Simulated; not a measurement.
# KBr (Pm-3m): band structure with r2SCAN50+D3(BJ)

Aim: the band structure of KBr with r2SCAN50+D3(BJ).

Everything below comes from runs of the program. Logs are shortened: lines on timing, memory, paths and dates and some standing lists are left out, and cuts for length are marked.

## (1) The crystal as given

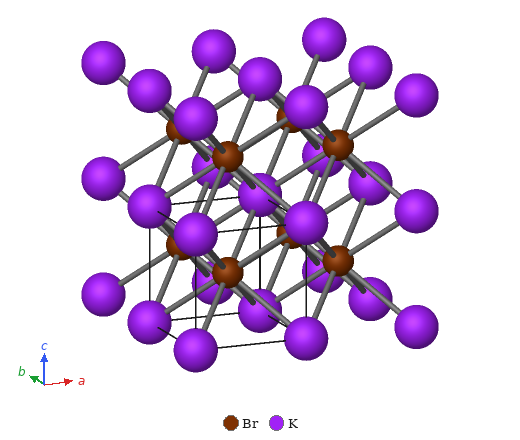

The structure, seen slightly off an axis (bromine brown, potassium purple).

Measurements of this composition are mostly on another form, of space group No. 225.

## (2) Band structure, r2SCAN50+D3(BJ)

The input, input.yaml:

```yaml
crystal:
  lattice:
    - [4.043499, 0.0, 0.0]
    - [0.0, 4.043499, 0.0]
    - [0.0, 0.0, 4.043499]
  atoms:
    - { symbol: Br, position: [0.5, 0.5, 0.5] }
    - { symbol: K, position: [0.0, 0.0, 0.0] }
hamiltonian:
  xc: r2scan50
  pseudopotentials: { kind: paw }
  dispersion: d3bj
kpoints:
  mp_grid: { grid: [4, 4, 4] }
  band_path:
    path:
      - [[0.0, 0.0, 0.0], [0.0, 0.5, 0.0], [0.5, 0.5, 0.0], [0.0, 0.0, 0.0], [0.5, 0.5, 0.5], [0.0, 0.5, 0.0]]
      - [[0.5, 0.5, 0.0], [0.5, 0.5, 0.5]]
    npoints: 4
scf:
  occupations: { method: gaussian, width: 0.01 }
  n_extra_bands: 6
output:
  forces: true
  stress: true
  eigenvalues: true
  fatbands: false
```

Potentials or basis: built-in PAW.

Command:

```
dft run input.yaml --threads 2 --pin off --max-ram 5632MiB --backend cpu --events-out ev --progress --plain --runs-dir out
```

Log:

```text
Warning: the engine holds no damping parameters fitted to this dispersion correction and functional, so the run takes those fitted to r2scan50 beside the three-body term, which d3bj leaves out (hamiltonian.dispersion, under Limitations)
Warning: output.stress: scf.convergence.dr2_threshold = 1e-7 eV (the SCF's general default) is looser than the 2e-10 eV advised for a printed stress (1e-10 eV for each atom of the cell: 2). What an SCF threshold leaves in a stress goes as its square root, and in the free energy as the threshold itself, and one threshold admits the most on a small cell: of the crystals measured, under no hybrid functional and no lock of the moments, on runs that ended without the residual-converged pass, on stresses that held no estimate of that error, the worst erred by over 100 MPa in a component at 1e-7 eV an atom and by under 5 at 1e-10. Set scf.convergence.dr2_threshold to 2e-10 eV or tighter. The threshold is an SCF's pass mark: one that does not reach it within its budget of iterations ends unconverged, or closes short of it on a stop that the run arms, and scf.convergence.dr2_threshold's page says what that costs each kind of run
Warning: output.stress: scf.exx.energy_threshold = 1e-6 eV is looser than the 2e-8 eV advised for a stress under a hybrid functional (1e-8 eV for each atom of the cell: 2). Every SCF of the exchange loop can meet its threshold on dr2 while the loop round them stops early: no threshold on dr2 bounds what that leaves in the stress. Set scf.exx.energy_threshold to 2e-8 eV or tighter. The threshold is the loop's pass mark: a loop that does not reach it within its budget of cycles ends unconverged, and scf.exx.energy_threshold's page has the law
Warning: RAYON_NUM_THREADS=2 ignored (pool sized by the plan → 2); use --threads N
scf.n_extra_bands = 6 over 8 filled bands (N_el = 16.0): the run solves 14 bands
Engine: dft, aarch64-unknown-linux-gnu
Pseudopotentials: kind: paw
Pseudopotential: Br, paw, valence charge 7, recommended cutoff 500 eV (meta_gga), Br.paw
Pseudopotential: K, paw, valence charge 9, recommended cutoff 500 eV (meta_gga), K.paw
Functional definition: r2SCAN50
  parameter a = 0.5
  parameter k0 = 0.174
  parameter k1 = 0.065
  parameter a1 = 4.9479
  exchange = (1 - a)*r2scan_x(k0 = k0, k1 = k1, a1 = a1) + a*exact_x
  correlation = r2scan_c
Crystal: 2 atoms, lattice volume = 66.111 Å³
Basis set: ecut = 500 eV, 1743 PW (Γ), exchange–correlation on 120×120×120 points (64 copies of the dense FFT grid, shifted against one another)
Bands: 14, of which v1, the nominal top of the filled ones, is band 8 counted from 1 (7 counted from 0)
Symmetry: 48 space group operations
Space group: Pm-3m (ITA 221), of the structure as read, at distance tolerance 4.0e-5 Å
k-points: 10 of 64
Non-local potential: Br, projectors of the file, l = 0: 2, l = 1: 2, l = 2: 2
Non-local potential: K, projectors of the file, l = 0: 3, l = 1: 2, l = 2: 2
PAW form: soft (Blöchl's): semilocal exchange-correlation on the pseudo side does not see the compensation charge
PAW frozen core: Br, regenerated for the run's functional, and the local potential with it (the file was generated under x = pbe(κ = 0.804, μ = 0.2195149727645171), c = pbe(β = 0.06672455060314922))
PAW frozen core: K, regenerated for the run's functional, and the local potential with it (the file was generated under x = pbe(κ = 0.804, μ = 0.2195149727645171), c = pbe(β = 0.06672455060314922))
PAW one-centre angular grid: Br, 302 points (default); XC on 160 Gauss nodes
PAW one-centre angular grid: K, 302 points (default); XC on 160 Gauss nodes
Initial density: superposition of atomic densities (neutral atoms: chi_scale 0, normalization atom), corrected by the library's trained network
Initial wavefunctions: pseudopotential atomic-orbital guess
Functional: x = r2scan, c = r2scan; τ floored in thin density (d = 2e-4 eV/Å³), warm-up for x = 0.5 r2scan + 0.5 exact, c = r2scan; τ floored in thin density (d = 2e-4 eV/Å³)
SCF iter   1: F=—  HF=-4339.495575 eV  |F-HF|=—  |Δ(HF+E_count)|=         —  Δρ=2.90e-3  dr2=3.21e-3  dr2_τ=1.51e-3  ethr=1.77e-3  ⟨swp⟩=10.4  Hψ=811  notcnv=0
preconditioner: auto → none  [insulator: Δε(μ)=4.607 eV  Ē_g=16.287 eV  σ=0.010 eV  W_gap=1.00  n_scr=6 (ndim 8)  ℏωp=17.1 eV  f_vac=0.009  D(μ)=0.00/eV (n_scr^D=0)]
SCF iter   2: F=-4339.509838 eV  HF=-4339.509801 eV  |F-HF|=3.72e-5  |Δ(HF+E_count)|=   1.42e-2  Δρ=1.18e-3  dr2=4.27e-4  dr2_τ=4.47e-5  ethr=2.00e-5  ⟨swp⟩=4.9  Hψ=491  notcnv=0  defer=3
SCF 1 stopped early in 2 iterations: F = -4339.509838 eV  dr2 = 4.27e-4
Initial density: handed on by an earlier stage of this run
Initial wavefunctions: those handed on with the density
Functional: x = 0.5 r2scan + 0.5 exact, c = r2scan; τ floored in thin density (d = 2e-4 eV/Å³)
Frozen-core exchange: fock
SCF iter   1: F=—  HF=-4338.407301 eV  |F-HF|=—  |Δ(HF+E_count)|=         —  Δρ=4.41e-3  dr2=6.68e-3  dr2_τ=7.18e-3  ethr=2.67e-5  ⟨swp⟩=7.4  Hψ=656  notcnv=0
preconditioner: auto → none  [insulator: Δε(μ)=7.690 eV  Ē_g=20.994 eV  σ=0.010 eV  W_gap=1.00  n_scr=6 (ndim 8)  ℏωp=17.1 eV  f_vac=0.010  D(μ)=0.00/eV (n_scr^D=0)]
SCF iter   2: F=—  HF=-4338.404486 eV  |F-HF|=—  |Δ(HF+E_count)|=   2.81e-3  Δρ=2.06e-3  dr2=1.79e-3  dr2_τ=1.30e-4  ethr=2.67e-5  ⟨swp⟩=3.4  Hψ=336  notcnv=0
iter 3 solved again at ethr=8.88e-8 eV; its pass at ethr=7.36e-6 eV (dr2=1.42e-5 eV) is discarded
SCF iter   3: F=—  HF=-4338.403873 eV  |F-HF|=—  |Δ(HF+E_count)|=   6.13e-4  Δρ=1.61e-4  dr2=9.61e-4  dr2_τ=9.02e-6  ethr=8.88e-8  ⟨swp⟩=3.1  Hψ=602  notcnv=0
SCF iter   4: F=—  HF=-4338.408527 eV  |F-HF|=—  |Δ(HF+E_count)|=   4.65e-3  Δρ=3.05e-4  dr2=1.46e-4  dr2_τ=1.08e-6  ethr=8.88e-8  ⟨swp⟩=4.7  Hψ=544  notcnv=0
Mixer restart at iter 4: flushing history
SCF iter   5: F=—  HF=-4338.408627 eV  |F-HF|=—  |Δ(HF+E_count)|=   9.96e-5  Δρ=1.11e-4  dr2=1.12e-5  dr2_τ=4.22e-7  ethr=8.88e-8  ⟨swp⟩=3.9  Hψ=417  notcnv=0
SCF iter   6: F=-4338.408628 eV  HF=-4338.408628 eV  |F-HF|=6.44e-7  |Δ(HF+E_count)|=   1.29e-6  Δρ=5.70e-5  dr2=1.50e-6  dr2_τ=2.53e-7  ethr=6.47e-8  ⟨swp⟩=3.6  Hψ=352  notcnv=0
SCF 2 stopped early in 6 iterations: F = -4338.408628 eV  dr2 = 1.50e-6
hybrid outer 1: dexx = +7.508e-3 eV, tail = 1.46e-4 eV
Frozen-core exchange: fock
SCF iter   1: F=—  HF=-4338.410957 eV  |F-HF|=—  |Δ(HF+E_count)|=         —  Δρ=1.39e-4  dr2=3.45e-6  dr2_τ=8.58e-6  ethr=4.57e-6  ⟨swp⟩=3.4  Hψ=370  notcnv=0
preconditioner: auto → none  [insulator: Δε(μ)=7.702 eV  Ē_g=20.992 eV  σ=0.010 eV  W_gap=1.00  n_scr=6 (ndim 8)  ℏωp=17.1 eV  f_vac=0.014  D(μ)=0.00/eV (n_scr^D=0)]
SCF iter   2: F=—  HF=-4338.410957 eV  |F-HF|=—  |Δ(HF+E_count)|=   8.78e-8  Δρ=7.06e-5  dr2=8.86e-7  dr2_τ=1.56e-7  ethr=2.09e-8  ⟨swp⟩=3.1  Hψ=276  notcnv=0
SCF iter   3: F=—  HF=-4338.410957 eV  |F-HF|=—  |Δ(HF+E_count)|=   3.32e-7  Δρ=5.71e-6  dr2=1.62e-8  dr2_τ=8.37e-9  ethr=5.50e-9  ⟨swp⟩=3.3  Hψ=251  notcnv=0
SCF iter   4: F=-4338.410957 eV  HF=-4338.410957 eV  |F-HF|=5.43e-10  |Δ(HF+E_count)|=  9.84e-10  Δρ=1.64e-6  dr2=1.01e-9  dr2_τ=3.74e-10  ethr=8.20e-11  ⟨swp⟩=4.2  Hψ=416  notcnv=0
SCF 3 converged in 4 iterations: F = -4338.410957 eV  dr2 = 1.01e-9
  Residual-converged pass: ⟨swp⟩=3.0  Hψ=240  notcnv=0  max |occ|·‖R‖ = 2.0e-6 eV (tolerance 2.4e-6 eV)  dr2=1.02e-9  dr2_τ=3.87e-10  dr2_onsite=6.53e-11  max |Δocc| = 0.0e0
hybrid outer 2: dexx = +4.926e-6 eV, tail = 3.05e-7 eV, Δε = 4.54e-3 eV (about 1.87e-4 eV left of the loop's levels)
Frozen-core exchange: fock
SCF iter   1: F=—  HF=-4338.410961 eV  |F-HF|=—  |Δ(HF+E_count)|=         —  Δρ=6.65e-6  dr2=6.18e-9  dr2_τ=1.39e-8  ethr=9.52e-9  ⟨swp⟩=4.6  Hψ=392  notcnv=0
SCF iter   2: F=-4338.410961 eV  HF=-4338.410961 eV  |F-HF|=7.37e-10  |Δ(HF+E_count)|=  8.99e-10  Δρ=3.21e-6  dr2=2.06e-9  dr2_τ=4.22e-10  ethr=3.67e-11  ⟨swp⟩=3.9  Hψ=293  notcnv=0
SCF 4 converged in 2 iterations: F = -4338.410961 eV  dr2 = 2.06e-9
  Residual-converged pass: ⟨swp⟩=2.9  Hψ=240  notcnv=0  max |occ|·‖R‖ = 2.3e-6 eV (tolerance 2.4e-6 eV)  dr2=2.10e-9  dr2_τ=4.22e-10  dr2_onsite=1.72e-10  max |Δocc| = 0.0e0
hybrid outer 3: dexx = +1.038e-8 eV, tail = 6.19e-9 eV, Δε = 2.57e-4 eV (about 3.36e-5 eV left of the loop's levels), ΔF = 1.48e-30 eV/Å (tail 1.04e-30)
NSCF: frozen V_eff on 26 k-points
hybrid SCF converged: 3 outer / 12 inner (+2 warm-up), last move |dexx| = 1.04e-8 eV, tail = 6.19e-9 eV
Stability not checked: this state was not tested for a lower state beside it, because the functional holds exact exchange (a hybrid, or Hartree-Fock), whose exchange loop this test does not read (fock_operator; see scf.lower_state_search)
Free energy (F): -4338.410961 eV
Frozen-core exchange: fock
Harris-Foulkes:  -4338.410961 eV  (|F-HF|=7.37e-10)
Internal energy: -4338.410961 eV  (E = F + TS)
E sigma→0 (E₀):  -4338.410961 eV
Fermi energy:    3.621146 eV
--- Per-component energies (eV) ---
  E_band       = -190.742690
  E_kinetic    = 387.255036
  E_local      = -771.976750  (includes V_loc(G=0)·N_el)
  E_nonlocal   = 82.373241
  E_hartree    = 244.061782
  E_xc         = -206.974155
  E_vxc        = -155.485775  (∫ρ·V_xc dr)
  E_exx        = -87.987758  (= α·E_x^exact, valence–valence)
  E_paw        = -3147.099818  (= ΣΔE_a)
  E_vpaw       = -50.050454  (= ΣTr[D̂ρ^β])
  E_aug_tail   = -0.000002  (compensation charges beyond the density's cutoff)
  E_vtau       = 4.993582  (kinetic-family band-sum trace: ∫τ·v_τ [+ j·A + Jᵃ·Aᵃ] dr)
  E_ewald      = -836.687102
  E_disp       = -0.321097  (pairwise vdW)
  E_core_change = -1.054336  (= ΣΔE_core)
  E_smearing   = -0.000000  (= −TS)
  E_closure    = -0.000001  (closes the sum)
  Σ components = -4338.410961   (vs F -4338.410961, Δ=-9.09e-13)
--- Forces (eV/Å), atoms counted from 1 ---
  atom   1  Br     0.00000000    -0.00000000     0.00000000
  atom   2  K     -0.00000000     0.00000000     0.00000000
  max |Σ_I F_I| component: 4.60e-31 eV/Å
--- Stress (GPa, compression-positive) ---
       -1.862729      -0.000000       0.000000
       -0.000000      -1.862729       0.000000
        0.000000       0.000000      -1.862729
  P = ⅓ Tr σ = -1.8627 GPa (-18.627 kbar)
--- Band table (eV; the first three rows and the last of 10) ---
  k-point 0: bands = ["-33.7028", "-15.3641", "-14.1797", "-14.1797", "-14.1797", "-0.5399", "-0.5399", "-0.5399", "7.4720", "9.6346", "9.6346", "14.4928", "14.4928", "14.4928"]
  k-point 1: bands = ["-33.6973", "-15.4239", "-14.1683", "-14.1683", "-14.0904", "-1.6367", "-0.5164", "-0.5164", "8.7318", "10.1854", "10.9021", "14.2585", "14.2585", "14.7943"]
  k-point 2: bands = ["-33.6918", "-15.4840", "-14.1568", "-14.1568", "-13.9945", "-2.4932", "-0.4930", "-0.4930", "10.2140", "11.3190", "11.7321", "12.7109", "14.5003", "14.5003"]
  k-point 9: bands = ["-33.6717", "-14.8929", "-14.2926", "-14.2926", "-14.2926", "-1.9016", "-1.9016", "-1.9016", "11.0881", "11.0881", "11.0881", "14.1280", "14.1280", "14.1280"]
```

Run time: 75 s. Hardware: 2 threads of Arm Neoverse V1, shared host; peak memory 0.99 GiB.

What came out:

* Free energy: -4338.4110 eV
* Pressure: -1.9 GPa
* Band gap on the k mesh: 7.70 eV, indirect (least direct gap 8.01 eV)
* Band gap along the path: 7.70 eV, indirect (least direct gap 8.01 eV)

Levels at the corners of the path, in eV from the valence-band top:
```tsv
point	band 4	band 5	band 6	band 7	band 8	band 9	band 10	band 11	band 12	band 13
Γ	-13.95	-13.95	-0.31	-0.31	-0.31	7.70	9.86	9.86	14.72	14.72
X	-13.93	-13.76	-2.26	-0.26	-0.26	10.44	11.55	11.96	12.94	14.73
M	-14.11	-13.91	-1.66	-1.66	0.00	9.12	10.74	12.62	12.62	14.54
Γ	-13.95	-13.95	-0.31	-0.31	-0.31	7.70	9.86	9.86	14.72	14.72
R	-14.06	-14.06	-1.67	-1.67	-1.67	11.32	11.32	11.32	14.36	14.36
X	-13.93	-13.76	-2.26	-0.26	-0.26	10.44	11.55	11.96	12.94	14.73
M	-14.11	-13.91	-1.66	-1.66	0.00	9.12	10.74	12.62	12.62	14.54
R	-14.06	-14.06	-1.67	-1.67	-1.67	11.32	11.32	11.32	14.36	14.36
```

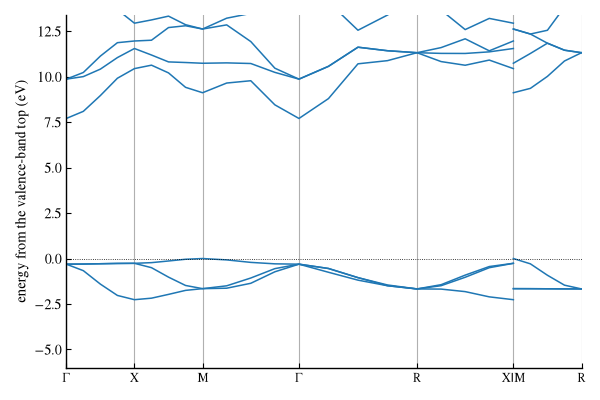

Bands along the path. Deeper bands lie below the picture.

Caveat: the dispersion damping was fitted for another functional or another form of the correction; the thresholds are loose for stress.
